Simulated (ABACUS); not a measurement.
# TlI: 7 runs along one coordinate

System: TlI (Pm-3m, 2 atoms in the cell).
Method: Kohn-Sham DFT of a periodic cell, PBE, PseudoDojo NC SR 0.4.1 PBE standard, no spin polarisation (ABACUS 3.10.1).

The 7 runs differ only in the geometry, by an even scaling of the cell at fixed fractional positions. The structure derives from an entry of the Crystallography Open Database.

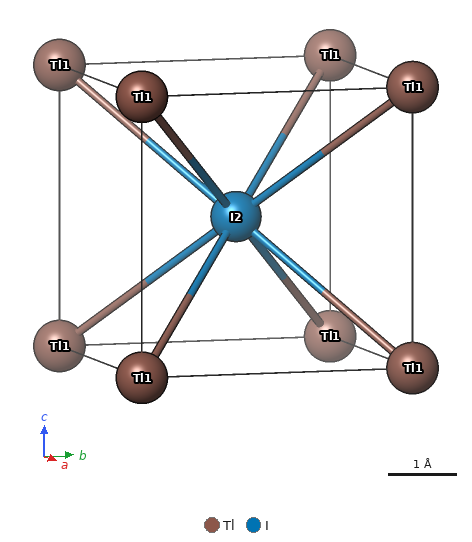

Figure 1. The structure of run 4 (ball-and-stick view of the cell of the calculation, seen slightly off an axis; atoms are numbered from 1 in the order of the input).

### Input file of run 4
```
INPUT_PARAMETERS
suffix              TlI
calculation         scf
basis_type          lcao
pseudo_dir          ./
orbital_dir         ./
symmetry            1
dft_functional      pbe
ecutwfc             100
pseudo_rcut         10
nspin               1
nbands              14
ks_solver           genelpa
smearing_method     fd
smearing_sigma      0.00367493
scf_thr             1e-07
scf_nmax            100
mixing_type         broyden
mixing_beta         0.7
cal_force           1
cal_stress          1
out_mul             1
```

### File STRU of run 4
```
ATOMIC_SPECIES
Tl 204.3800 Tl.upf
I 126.9045 I.upf

NUMERICAL_ORBITAL
Tl_confined-atom_8au_2s2p2d.orb
I_confined-atom_8au_2s2p1d.orb

LATTICE_CONSTANT
1.8897261246

LATTICE_VECTORS
4.1980000000 0.0000000000 0.0000000000
0.0000000000 4.1980000000 0.0000000000
0.0000000000 0.0000000000 4.1980000000

ATOMIC_POSITIONS
Direct

Tl
0.0
1
0.0000000000 0.0000000000 0.0000000000 1 1 1

I
0.0
1
0.5000000000 0.5000000000 0.5000000000 1 1 1
```

### File KPT of run 4
```
K_POINTS
0
Gamma
6 6 6 0 0 0
```

Command:
```bash
OMP_NUM_THREADS=1 mpirun -np 4 abacus > log
```

Run 6 differs from it as follows:
```diff
-4.1980000000 0.0000000000 0.0000000000
-0.0000000000 4.1980000000 0.0000000000
-0.0000000000 0.0000000000 4.1980000000
+4.2532431772 0.0000000000 0.0000000000
+0.0000000000 4.2532431772 0.0000000000
+0.0000000000 0.0000000000 4.2532431772
```

### Results, with one run withheld

| run | volume per atom (Å³) | free energy per atom, from the lowest run given (meV) | pressure (GPa) | gap on the mesh (eV) |
| --- | --- | --- | --- | --- |
| 1 | 34.772 | 53.18 | 3.73 | 1.35 |
| 2 | 35.511 | 37.61 | 3.03 | 1.44 |
| 3 | 36.251 | 25.11 | 2.39 | 1.52 |
| 4 | 36.991 | 15.41 | 1.83 | 1.59 |
| 5 | 37.731 | 8.15 | 1.32 | 1.66 |
| 6 | 38.471 | ? | ? | ? |
| 7 | 39.211 | 0.00 | 0.47 | 1.79 |

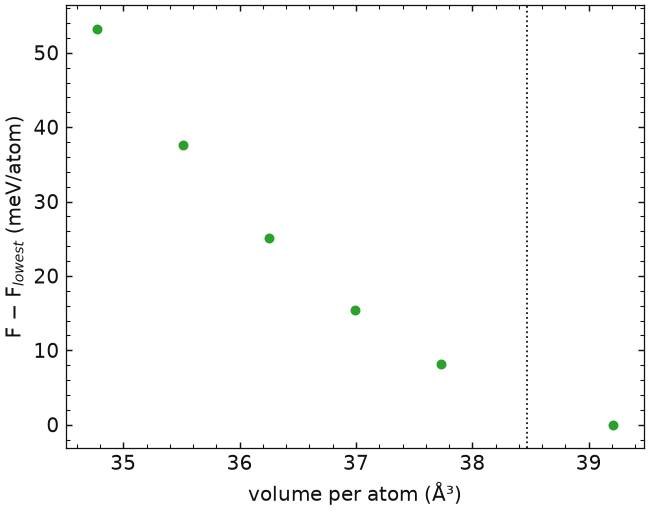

Figure 2. Free energy per atom of the runs given; the dotted line marks run 6.

Estimate the energy of run 6 from the others.

A cubic polynomial in V^(−2/3) (the Birch–Murnaghan form), fitted to the 6 runs given, misses them by at most 0.01 meV per atom. With x = V^(−2/3) − 0.09056 Å⁻², it reads F = 18.99 + 7759.4 x + 7.6321e+05 x² + 5.056e+06 x³ (meV per atom). At run 6 it gives 3.10 meV per atom, and the run itself gives 3.07. The slope of the fit gives a pressure −dF/dV of 0.87 GPa there, and the run prints 0.87 GPa. The fit has no minimum inside this range. The gap on the mesh goes, without turning, from 1.35 eV in run 1 to 1.79 eV in run 7; run 6 has 1.73 eV. These are gaps of this functional on this mesh, which can miss the band edges; they aren't the measured gap.

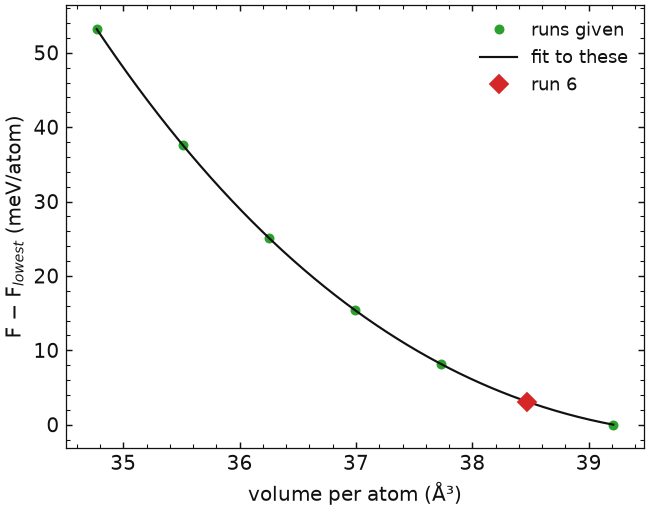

Figure 3. The fit and the withheld run.

### Some lines of the output (run 6)
```
[...]
                             Volume (A^3) = 76.9414
 E_Fermi        0.4183021513         5.6912927431
 E_Fermi        0.4211797495         5.7304444757
 E_Fermi        0.4199514310         5.7137323442
 E_Fermi        0.4199119112         5.7131946506
 E_Fermi        0.4198045275         5.7117336196
 E_Fermi        0.4198387076         5.7121986644
 E_Fermi        0.4198337595         5.7121313418
 E_KS(sigma->0) -147.5775282075      -2007.8952803781
 E_Fermi        0.4198357387         5.7121582701
 final etot is -2007.8952804 eV
 EFERMI = 5.7121582701 eV
 TOTAL-PRESSURE: 8.730161 KBAR
 !FINAL_ETOT_IS -2007.8952803794750253 eV
```

Notes: Points of doubt noted for this run: home made orbitals. Spin–orbit coupling is left out, which matters for Tl.

Wall time of the runs with 2 atoms in the input: PBE equation of state (6 runs), 2.7 to 3.5 s each; PBE single point, 3.3 s. They ran on 4 MPI ranks of Intel Xeon Platinum 8488C (Sapphire Rapids). Each time covers all that its run computed. The hosts were shared with other jobs, which can slow a run.
